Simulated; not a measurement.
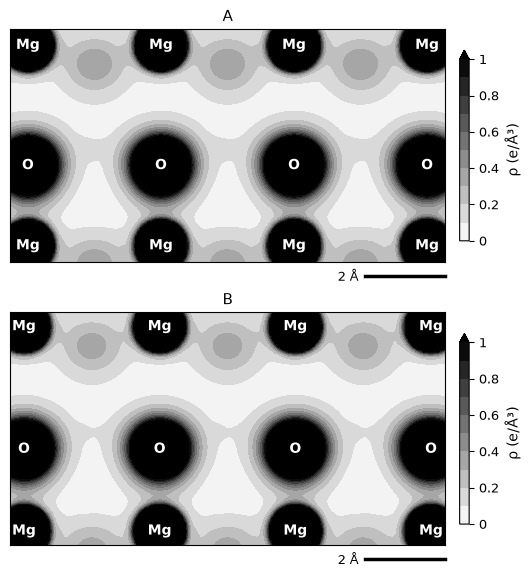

MgO. The valence electron density of two cells that differ in size, on the (010) plane of each (indices in the axes of the calculation cell), at one length scale and on one colour scale; one has 11.8 and the other 12.5 Å³ an atom.

Method: Kohn-Sham DFT of a periodic cell, LDA, built-in PAW.

In a PAW calculation such maps are meaningful between the atoms, not at the nuclei.

The larger cell:

```
Mg O
1.0
     3.37266    0.00000    0.00000
    -1.68633    2.92081    0.00000
     0.00000    0.00000    5.08061
Mg O
2 2
Direct
  0.66667 0.33333 0.50216
  0.33333 0.66667 0.00216
  0.66667 0.33333 0.90244
  0.33333 0.66667 0.40244
```

The smaller cell: a = 3.308 Å, b = 3.308 Å, c = 4.983 Å, α = 90.00°, β = 90.00°, γ = 120.00°.

**Which is the denser cell? Describe the effect of the change.**

Panel A is the smaller cell, by 6 % in volume. From the larger cell to the smaller, one Mg–O contact goes from 2.03 to 1.99 Å, and the density at its midpoint from 0.4 to 0.43 e/Å³; the pressure goes from −10 to −4.3 GPa; the Kohn–Sham gap goes from 3.1 eV to 3.4 eV.

Time and hardware: of two timed runs behind this (LDA single point; inputs of 4 atoms), the shorter took 3.1 s of wall time and the longer 3.5 s, on one thread of Intel Xeon at 2.3 GHz. The hosts were shared, and the program was a development build.
